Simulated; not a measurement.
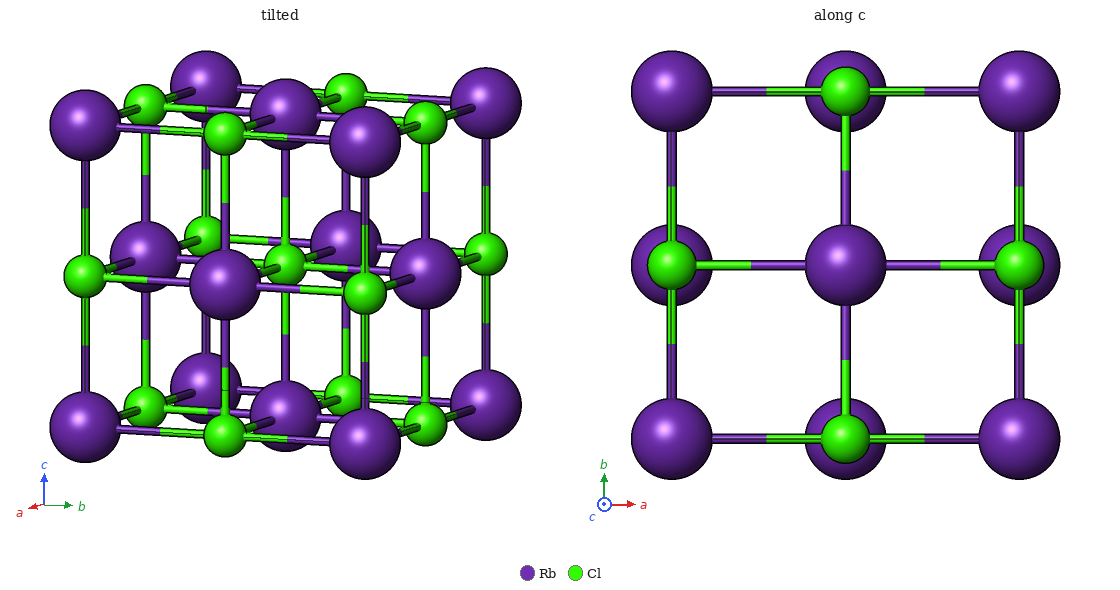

The image is a ball-and-stick drawing of a crystal, viewed slightly off an axis and along the c axis. The parallelepiped is the conventional unit cell.

The cell is given by a = 6.70 Å, b = 6.70 Å, c = 6.70 Å, α = 90.00°, β = 90.00°, γ = 90.00°.

Sticks join Cl–Rb up to 4.19 Å (cut-off distances).

Find the formula by counting the atoms in the cell.

Answer. RbCl. The cell holds 4 Rb, 4 Cl, counting shared atoms by their share.

What lies around Cl?

Answer. Each Cl has six Rb in an octahedral arrangement at about 3.3 Å.

Is the bonded network molecular, chain-like, layered or three-dimensional?

Answer. The bonds build a three-dimensional framework.

Source of the structure: a structure listed in the Materials Project, with elements exchanged, so it need not be a known form of the compound. A relaxation with DFT PBE, scalar-relativistic, plane waves, PAW gave the geometry drawn.

Cost: the PBE cell relaxation behind this (2 atoms in its input) needed 7.5 s (wall time) on one thread (processor not recorded). The program was a development build.
